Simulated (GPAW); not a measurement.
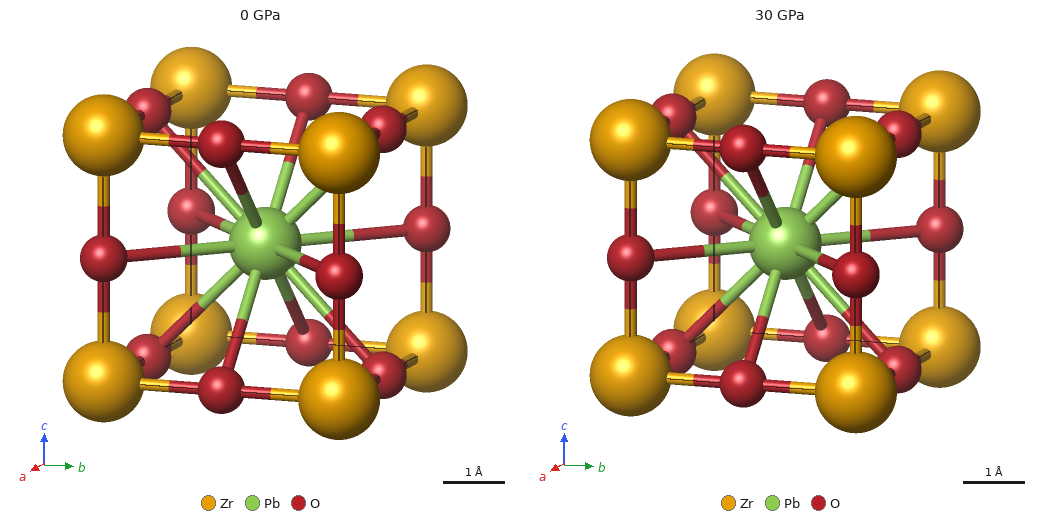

ZrPbO₃, cubic perovskite, space group Pm-3m (No. 221), relaxed (cell and atoms) under a series of hydrostatic pressures; the conventional cell is drawn at the lowest and the highest, to one scale (sticks follow a distance rule). The start was a structure listed in the Materials Project.

Alike in all runs: GPAW 26.7.0; functional PBEsol; potentials PAW data sets generated in the run's folder for this functional; cutoff 800 eV; k mesh 6 × 6 × 6 on the run's cell of 5 atoms; occupations fermi-dirac, width 0.05 eV; no spin polarisation; no spin-orbit coupling.

| pressure (GPa) | volume (Å³/atom) | a (Å) | gap (eV) |
| --- | --- | --- | --- |
| 0.0 | 14.112 | 4.132 | 2.32 |
| 1.9 | 13.953 | 4.117 | 2.32 |
| 4.9 | 13.731 | 4.095 | 2.32 |
| 10.0 | ? | ? | ? |
| 20.0 | 12.819 | 4.002 | 2.32 |
| 29.9 | 12.356 | 3.953 | 2.30 |

> What equation of state do the given rows imply, and what volume does it predict for the missing row?

The fit gives V0 = 14.11 Å³/atom, B0 = 170 GPa and B0′ = 4.2, which puts the volume at 10.0 GPa at 13.39 Å³/atom. The run gave volume 13.387 Å³/atom; a 4.060 Å; gap 2.32 eV.

> How does the gap move over the whole range?

It hardly moves: 2.30 to 2.32 eV.

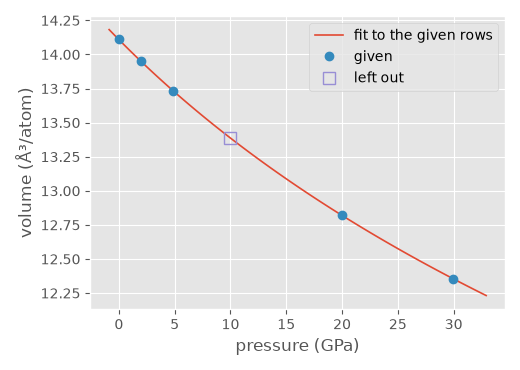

Volume against pressure, with the fit. The structure was kept in its own symmetry, so a change to another phase within this range wouldn't be seen. Gaps are the least found on the k-mesh, which can miss the band edges.

Caveat: later steps reuse the first step's grids; spin-orbit coupling is left out, which shifts the gaps of compounds of heavy elements; semilocal functionals give gaps below the measured ones.

Time and hardware: 6 timed runs behind this (PBEsol cell relaxation; inputs of 5 atoms) took 2.6 to 3.3 min of wall time each (median 3 min), on one thread of Arm Neoverse V2. The hosts were shared with other jobs.
